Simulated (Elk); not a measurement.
## Energy of CaS along an even scaling of the cell

System: CaS (Fm-3m, 2 atoms in the cell).
Method: Kohn-Sham DFT of a periodic cell, PBEsol, APW+lo converged, no spin polarisation (Elk 11.2.3 (patched build)).

The 7 runs differ only in the geometry, by an even scaling of the cell at fixed fractional positions. The structure derives from an entry of the Crystallography Open Database.

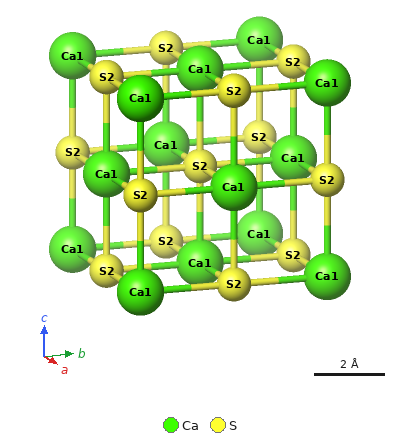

Figure 1. The structure of run 4 (ball-and-stick view of the cell 4 times as large as that of the calculation, set on its symmetry axes, seen slightly off an axis; atoms are numbered from 1 in the order of the input). An atom can appear more than once, as a periodic image.

## Input file (elk.in) of run 4
```
tasks
  0

xctype
  22

rgkmax
  10.0

gmaxvr
  20.0

lmaxapw
  10

lmaxo
  8

nrmtscf
  1.5

nxlo
  2

lorbcnd
  .true.

nempty
  8

epspot
  1e-06

epsengy
  1e-05

maxscl
  120

stype
  3

swidth
  0.001837466

tforce
  .true.

sppath
  './'

avec
  0.00000000000 5.37249137231 5.37249137231
  5.37249137231 0.00000000000 5.37249137231
  5.37249137231 5.37249137231 0.00000000000

atoms
  2
  'Ca.in'
  1
  0.0000000000 0.0000000000 0.0000000000   0.000 0.000 0.000
  'S.in'
  1
  0.5000000000 0.5000000000 0.5000000000   0.000 0.000 0.000

ngridk
  8 8 8
```

## Species file Ca.in of run 4
```
 'Ca'                                       : spsymb
 'calcium'                                  : spname
  -20.0000                                  : spzn
   73057.72475                              : spmass
  0.447214E-06    2.4000    50.3684    500    : rminsp, rmt, rmaxsp, nrmt
   8                                        : nstsp
   1   0   1   2.00000  T                   : nsp, lsp, ksp, occsp, spcore
   2   0   1   2.00000  T
   2   1   1   2.00000  T
   2   1   2   4.00000  T
   3   0   1   2.00000  F
   3   1   1   2.00000  F
   3   1   2   4.00000  F
   4   0   1   2.00000  F
   1                                        : apword
    0.1500   0  F                           : apwe0, apwdm, apwve
   0                                        : nlx
  5    : nlorb
   0   2                                    : lorbl, lorbord
    0.1500   0  F                           : lorbe0, lorbdm, lorbve
    0.1500   1  F
   1   2                                    : lorbl, lorbord
    0.1500   0  F                           : lorbe0, lorbdm, lorbve
    0.1500   1  F
   0   2                                    : lorbl, lorbord
    0.1500   0  F                           : lorbe0, lorbdm, lorbve
   -1.7208   0  T
   1   2                                    : lorbl, lorbord
    0.1500   0  F                           : lorbe0, lorbdm, lorbve
   -1.0235   0  T
   2   2
    0.3000   0  F
    0.3000   1  F
```

## Species file S.in of run 4
```
 'S'                                        : spsymb
 'sulphur'                                  : spname
  -16.0000                                  : spzn
   58450.91931                              : spmass
  0.500000E-06    2.2000    35.5775    400    : rminsp, rmt, rmaxsp, nrmt
   7                                        : nstsp
   1   0   1   2.00000  T                   : nsp, lsp, ksp, occsp, spcore
   2   0   1   2.00000  T
   2   1   1   2.00000  T
   2   1   2   4.00000  T
   3   0   1   2.00000  F
   3   1   1   2.00000  F
   3   1   2   2.00000  F
   1                                        : apword
    0.1500   0  F                           : apwe0, apwdm, apwve
   0                                        : nlx
  4    : nlorb
   0   2                                    : lorbl, lorbord
    0.1500   0  F                           : lorbe0, lorbdm, lorbve
    0.1500   1  F
   1   2                                    : lorbl, lorbord
    0.1500   0  F                           : lorbe0, lorbdm, lorbve
    0.1500   1  F
   0   2                                    : lorbl, lorbord
    0.1500   0  F                           : lorbe0, lorbdm, lorbve
   -0.6346   0  T
   2   2
    0.3000   0  F
    0.3000   1  F
```

Command:
```bash
OMP_NUM_THREADS=2 elk
```

Run 5 has the same physical settings and fractional positions; its lattice vectors (Å) are:
```
   0.000000    2.861828    2.861828
   2.861828    0.000000    2.861828
   2.861828    2.861828    0.000000
```

## Results, with one run withheld

```tsv
run	volume per atom (Å³)	free energy per atom, from the lowest run given (meV)	gap on the mesh (eV)
1	21.600	4.74	2.07
2	22.060	0.43	2.12
3	22.519	0.00	2.18
4	22.979	3.07	2.23
5	23.439	?	?
6	23.898	18.31	2.31
7	24.358	29.89	2.35
```

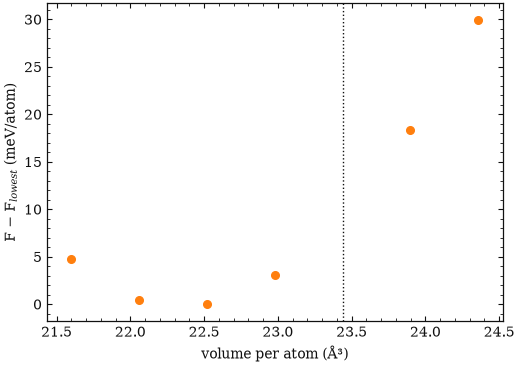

Figure 2. Free energy per atom of the runs given; the dotted line marks run 5.

What should run 5 give?

A cubic polynomial in V^(−2/3) (the Birch–Murnaghan form), fitted to the 6 runs given, misses them by under 0.01 meV per atom. With x = V^(−2/3) − 0.12412 Å⁻², it reads F = 2.034 − 2363 x + 6.0567e+05 x² + 4.4528e+05 x³ (meV per atom). At run 5 it gives 9.29 meV per atom, and the run itself gives 9.28. The fit has its minimum at 22.341 Å³ per atom, where V d²F/dV² gives 61.6 GPa: the bulk modulus at this level, since symmetry fixes the shape and the positions. The gap on the mesh goes, without turning, from 2.07 eV in run 1 to 2.35 eV in run 7; run 5 has 2.27 eV. These are gaps of this functional on this mesh, which can miss the band edges; they aren't the measured gap.

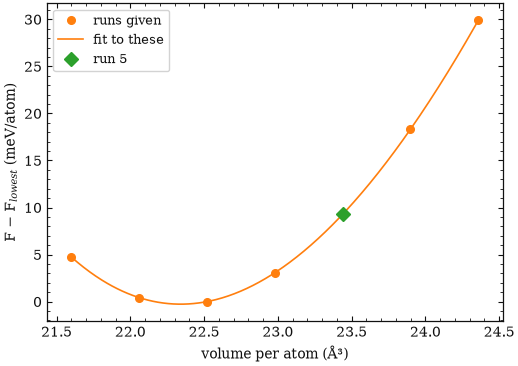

Figure 3. The fit and the withheld run.

## End of the output (run 5)
```
[...]

Charges :
 core                        :    20.00000000
 valence                     :    16.00000000
 interstitial                :    3.282553397
 muffin-tins (core leakage)
  species : 1 (Ca)
   atom 1                    :    18.16108513     ( -0.7291555946E-06)
  species : 2 (S)
   atom 1                    :    14.55636148     (  0.6990968464E-04)
 total in muffin-tins        :    32.71744660
 total calculated charge     :    35.99990868
 total charge                :    36.00000000
 error                       :   0.9132155406E-04

┌──────────────────────────────┐
│ Self-consistent loop stopped │
└──────────────────────────────┘

Wrote STATE.OUT

Warning : forces can be off the total's slope at a low rgkmax or by a GGA

Forces :
 species :    1 (Ca)
  atom :    1
   Hellmann-Feynman          :    -0.00000000    0.00000000   -0.00000000
   IBS                       :     0.00000000   -0.00000000    0.00000000
   total force               :     0.00000000   -0.00000000    0.00000000
   total magnitude           :     0.00000000
 species :    2 (S)
  atom :    1
   Hellmann-Feynman          :     0.00000000    0.00000000   -0.00000000
   IBS                       :    -0.00000000   -0.00000000    0.00000000
   total force               :    -0.00000000    0.00000000   -0.00000000
   total magnitude           :     0.00000000
```

Warnings of the run: forces can be off the total's slope: 2 to 8 per cent in diamond at rgkmax 7 and under, 4e-4 Ha/bohr in iron by PBE: check them with a larger rgkmax.

Cost: 7 timed runs behind this (PBEsol equation of state; inputs of 2 atoms) took 40 to 48 s of wall time each (median 43 s), on 2 threads of Arm Neoverse V1. The hosts were shared, so the times are rough.
